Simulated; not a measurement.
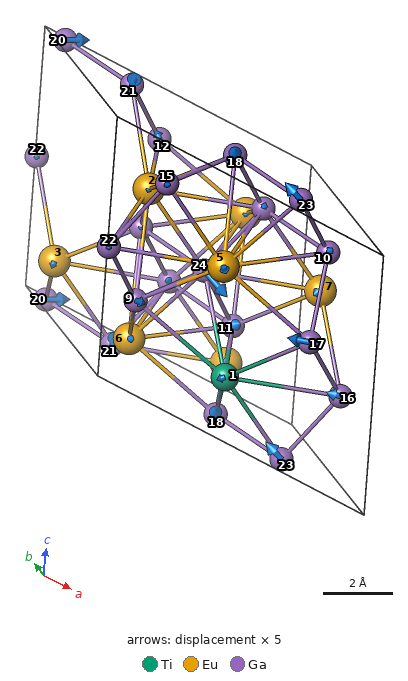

This is a relaxation of a defect cell of composition Eu7TiGa16. The starting structure is drawn; blue arrows show the displacements, magnified 5 times.

The picture is a ball-and-stick view of the cell of the calculation (origin shifted), seen slightly off an axis.

Atoms near the defect were shaken at random by about 0.03 Å in each direction, so part of the fall in energy undoes that.

Computed with an electronic-structure code, DFT PBE, scalar-relativistic, plane waves, PAW.

The input:
```yaml
crystal:
  lattice:
    - [-4.5838167702, 7.5357630932, 0.0]
    - [-4.5838167702, -7.5357630932, 0.0]
    - [4.5838167702, 0.0, 7.7578115652]
  atoms:
    - { symbol: Ti, position: [0.6509004106, 0.3955579447, 0.0408969429] }
    - { symbol: Eu, position: [0.3965205485, 0.6465205485, 0.5430410971], spin: 7.46 }
    - { symbol: Eu, position: [0.1465205485, 0.8965205485, 0.0430410971], spin: 7.46 }
    - { symbol: Eu, position: [0.8965205485, 0.1465205485, 0.5430410971], spin: 7.46 }
    - { symbol: Eu, position: [0.6034794515, 0.3534794515, 0.4569589029], spin: 7.46 }
    - { symbol: Eu, position: [0.3534794515, 0.6034794515, 0.9569589029], spin: 7.46 }
    - { symbol: Eu, position: [0.1034794515, 0.8534794515, 0.4569589029], spin: 7.46 }
    - { symbol: Eu, position: [0.8534794515, 0.1034794515, 0.9569589029], spin: 7.46 }
    - { symbol: Ga, position: [0.2954310629, 0.3542285392, 0.160797041] }
    - { symbol: Ga, position: [0.0517039089, 0.6102227969, 0.6619267058] }
    - { symbol: Ga, position: [0.7976949166, 0.859925818, 0.155259988] }
    - { symbol: Ga, position: [0.5527296445, 0.1061374635, 0.6581799664] }
    - { symbol: Ga, position: [0.8602227969, 0.8017039089, 0.6619267058] }
    - { symbol: Ga, position: [0.6109697073, 0.0502315573, 0.1602970829] }
    - { symbol: Ga, position: [0.3618674111, 0.2990670871, 0.6661377338] }
    - { symbol: Ga, position: [0.1195734865, 0.5568879413, 0.1630028691] }
    - { symbol: Ga, position: [0.9485469464, 0.3962504542, 0.3354550095] }
    - { symbol: Ga, position: [0.6961312816, 0.6357960865, 0.83802447] }
    - { symbol: Ga, position: [0.4482960911, 0.8897772031, 0.3380732942] }
    - { symbol: Ga, position: [0.1938121753, 0.1343872879, 0.8375228801] }
    - { symbol: Ga, position: [0.3925480831, 0.9451446035, 0.8380805166] }
    - { symbol: Ga, position: [0.1397772031, 0.1982960911, 0.3380732942] }
    - { symbol: Ga, position: [0.8918168193, 0.4450388231, 0.8365347413] }
    - { symbol: Ga, position: [0.6336865964, 0.6948286179, 0.3380911264] }
basis:
  ecutwfc: 420
  xc_grid: 2
kpoints:
  mp_grid: { grid: [3, 3, 3], shift: [0.0, 0.0, 0.0] }
hamiltonian:
  xc: pbe
scf:
  occupations: { method: gaussian, width: 0.05 }
  lower_state_search: "off"
output:
  forces: true
  stress: false
  eigenvalues: true
  populations: true
  write_density: true
  write_potential: true
  elf: true
  volumetric_format: npy
magnetization:
  spin_polarized: true
relax:
  adjacent_minimum: "off"
  f_tol: 0.03
  max_steps: 40
```

Run as
```bash
dft run input.yaml --threads 8 --pin off --max-ram 14336MiB --backend cpu --events-out ev --progress --plain --runs-dir out
```

**Atoms of which element are displaced furthest, and by how much?**

Gallium: up to 0.22 Å, against 0.07 Å for europium.

**What did the optimiser do to the structure, and how much energy did it gain?**

The largest move is that of Ga24, 0.22 Å along [2 −2 −1]. Largest moves by element: Ga 0.22 Å, Eu 0.07 Å, Ti 0.06 Å. The cell stays as it was. Among the contacts that change: Ga19–Ga24 2.866 → 3.074 Å, Ti1–Ga20 3.200 → 2.993 Å, Eu7–Ga24 3.436 → 3.241 Å, Ti1–Ga24 3.318 → 3.128 Å. The energy falls by 0.340 eV per cell of the calculation in 3 geometry steps. The largest force component goes from 0.59 to 0.0084 eV/Å.

Limits of the set-up: 4f states are treated without a Hubbard U.

Run time: the PBE relaxation behind this (24 atoms in its input) took 12 min on 8 threads of Arm Neoverse V2, with a peak memory of 6.1 GiB. The host was shared, so the time is rough. The program was a development build.
